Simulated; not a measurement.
A series of calculations on BaTiO3

## 1. Relaxation

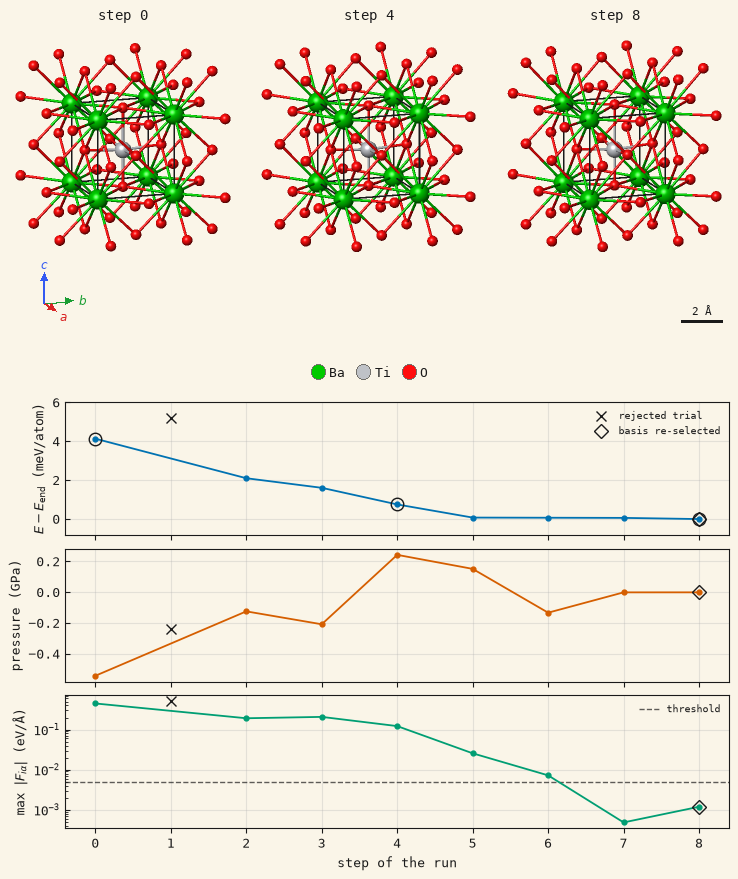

Frames of a relaxation of solid BaTiO₃ (set up in P4mm), marked on the history of the run. The picture is a ball-and-stick view of the cell of the calculation, seen slightly off an axis.

Level of theory: DFT r2SCAN, scalar-relativistic, plane waves, PAW.

Input
```yaml
crystal:
  lattice:
    - [3.9998, 0.0, 0.0]
    - [0.0, 3.9998, 0.0]
    - [0.0, 0.0, 4.018]
  atoms:
    - { symbol: Ba, position: [0.0, 0.0, 0.0] }
    - { symbol: Ti, position: [0.5, 0.5, 0.482] }
    - { symbol: O, position: [0.5, 0.5, 0.016] }
    - { symbol: O, position: [0.5, 0.0, 0.515] }
    - { symbol: O, position: [0.0, 0.5, 0.515] }
basis:
  ecutwfc: 500
kpoints:
  mp_grid: { grid: [8, 8, 8] }
hamiltonian:
  xc: r2scan
scf:
  occupations: { method: gaussian, width: 0.02 }
output:
  forces: true
  stress: true
  eigenvalues: true
  write_density: true
  write_potential: true
  elf: true
  volumetric_format: npy
relax:
  adjacent_minimum: "off"
  f_tol: 0.005
  max_steps: 80
  cell: { stress_tol: 0.05 }
```

Launched with:
```bash
dft run input.yaml --threads 1 --pin off --max-ram 2560MiB --backend cpu --events-out ev --progress --plain --runs-dir out
```

Describe the path.

After 6 accepted moves (8 points after the start) the energy has fallen by 4.1 meV per atom. The largest force component goes from 0.45 to 0.0012 eV/Å. The pressure goes from −0.54 to 0.00 GPa. The line search rejected the trial step at point 1 of the run, counted from 0. The SCF was repeated once at an unchanged geometry on a basis and grid sized afresh for the cell, which shifted the energy by 0.1 meV per atom at most. O3 moves most relative to the cell: 0.064 Å along +c. By element the largest moves are O 0.064 Å, Ti 0.031 Å, Ba 0.030 Å. The volume changes by +0.9 %, with a = b 4.000 → 3.972 Å (−0.7 %), c 4.018 → 4.112 Å (+2.3 %). Among the contacts that change: Ti2–O3 2.146 → 2.291 Å, Ti2–O3 (another image) 1.872 → 1.822 Å, Ba1–O4 2.878 → 2.925 Å, Ba1–O3 2.829 → 2.813 Å. Bond angles that change, for instance: Ba1–O3–Ba1 177.4° → 173.5°, Ba1–O4–Ba1 88.0° → 85.5°. The space group stays P4mm (No. 99). Energy changes below include the shifts from bases selected anew. From step 0 to 4: O3 moves most (0.05 Å), volume +0.3 %, energy −3.4 meV per atom. From step 4 to 8: Ba1 moves most (0.02 Å), volume +0.7 %, energy −0.8 meV per atom.

## 2. Scan

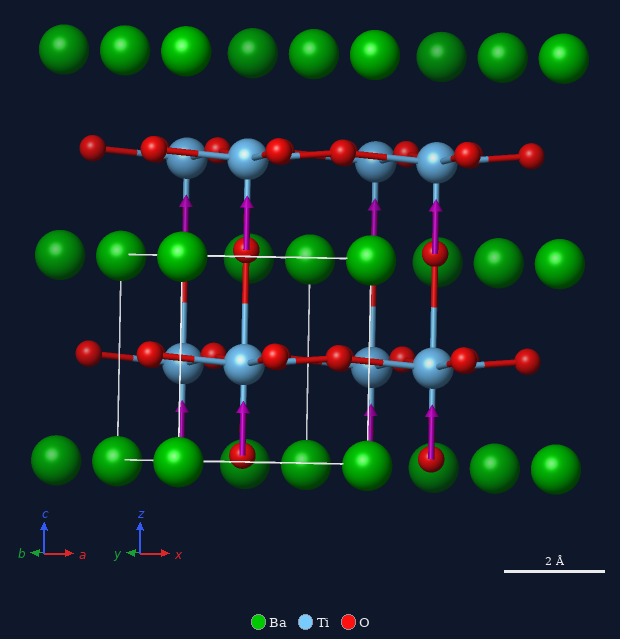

Solid BaTiO3 (P4mm): O3 (one in each cell of 5 atoms) is moved along Cartesian [0 0 1], all else fixed. The picture shows the reference cell. The purple arrows give the direction of positive displacement. A ball-and-stick model of the cell of the calculation, repeated 2 × 2 × 2 with one cell outlined, seen along the b axis, with a slight tilt.

Computed with an electronic-structure code, DFT r2SCAN, scalar-relativistic, plane waves, PAW. Set-up: plane-wave cutoff 500 eV; k-point mesh 8 × 8 × 8; occupations gaussian; smearing width 0.05 eV; no spin polarisation. Energies (free energies at the smearing named) are counted from the relaxed crystal.

```
CELL_PARAMETERS angstrom
3.97232 0.00000 0.00000
0.00000 3.97232 0.00000
0.00000 0.00000 4.11238
ATOMIC_POSITIONS crystal
Ba 0.00000 0.00000 0.99261
Ti 0.50000 0.50000 0.47453
O 0.50000 0.50000 0.03157
O 0.50000 0.00000 0.51464
O 0.00000 0.50000 0.51464
```

Q: Predict the energy profile (the displacement: −0.300, −0.225, −0.150, 0.000, 0.075, 0.225, 0.300 Å).

A:
| displacement (Å) | E − E(ref) (meV/cell) |
| --- | --- |
| −0.300 | 357 |
| −0.225 | 231 |
| −0.150 | 120 |
| 0.000 | 0 |
| 0.075 | 49 |
| 0.225 | 610 |
| 0.300 | 1276 |

The lowest computed point lies at the displacement 0.00 Å (0 meV/cell). At the ends of the scan the energy is 357 meV/cell (−0.30 Å) and 1276 meV/cell (0.30 Å). The well is lopsided: at ±0.300 Å the energy is 3.6 times higher on the positive side. At the highest point the shortest interatomic distance is 1.52 Å, against 1.82 Å in the reference. The distortion keeps the space group P4mm.

As a plot:

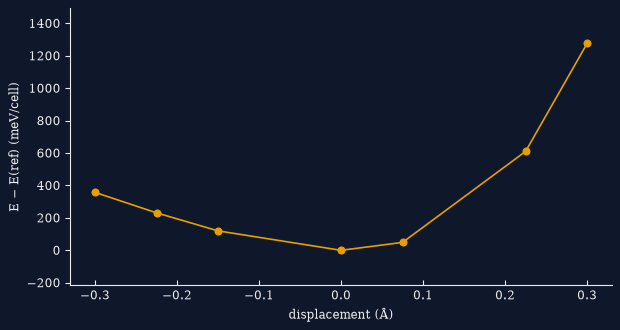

## 3. Scan

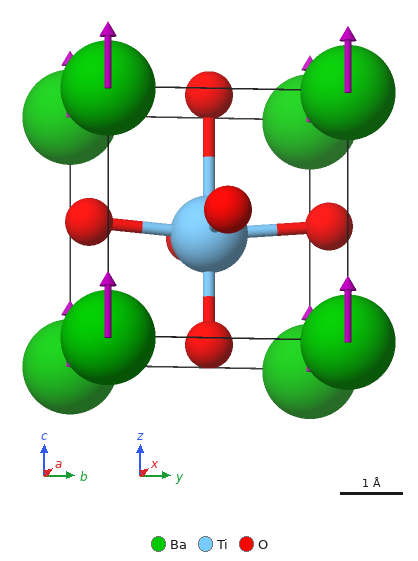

A scan of a crystal of BaTiO3 (P4mm): the whole Ba sublattice is shifted rigidly, along Cartesian [0 0 1], all else fixed. The picture shows the reference cell. The purple arrows give the direction of positive displacement. Style: ball-and-stick. Shown: the cell of the calculation, along the a axis, with a slight tilt.

Method: DFT r2SCAN, scalar-relativistic, plane waves, PAW. Set-up: plane-wave cutoff 500 eV; k-point mesh 8 × 8 × 8; occupations gaussian; smearing width 0.05 eV; no spin polarisation. Energies (free energies at the smearing named) are counted from the relaxed crystal.

```
Ba Ti O
1.0
     3.97232    0.00000    0.00000
     0.00000    3.97232    0.00000
     0.00000    0.00000    4.11238
Ba Ti O
1 1 3
Direct
  0.00000 0.00000 0.99261
  0.50000 0.50000 0.47453
  0.50000 0.50000 0.03157
  0.50000 0.00000 0.51464
  0.00000 0.50000 0.51464
```

Question: Give the energy at each point (the displacement: −0.100, −0.075, −0.050, 0.000, 0.025, 0.075, 0.100 Å).

Answer:
| displacement (Å) | E − E(ref) (meV/cell) |
| --- | --- |
| −0.100 | 30.7 |
| −0.075 | 17.1 |
| −0.050 | 7.6 |
| 0.000 | 0.0 |
| 0.025 | 1.9 |
| 0.075 | 16.6 |
| 0.100 | 29.4 |

The lowest computed point lies at the displacement 0.00 Å (0.0 meV/cell). The end points stand at 30.7 meV/cell (−0.10 Å) and 29.4 meV/cell (0.10 Å). A fit over the points gives a curvature at zero of about 6 eV/Å² per cell. The well is nearly symmetric. The distortion keeps the space group P4mm.

As a plot:

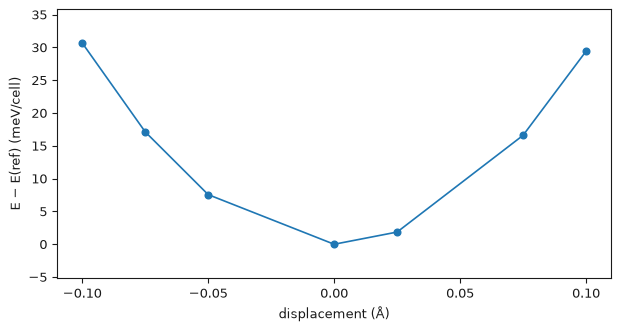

Timing: 12 of the runs behind this (r2SCAN single point; inputs of 5 atoms) took 42 to 64 s of wall time each (median 50 s), on one thread of Intel Xeon at 2.5 GHz (Skylake/Cascade Lake). The hosts were shared, so the times are rough. The program was a development build.
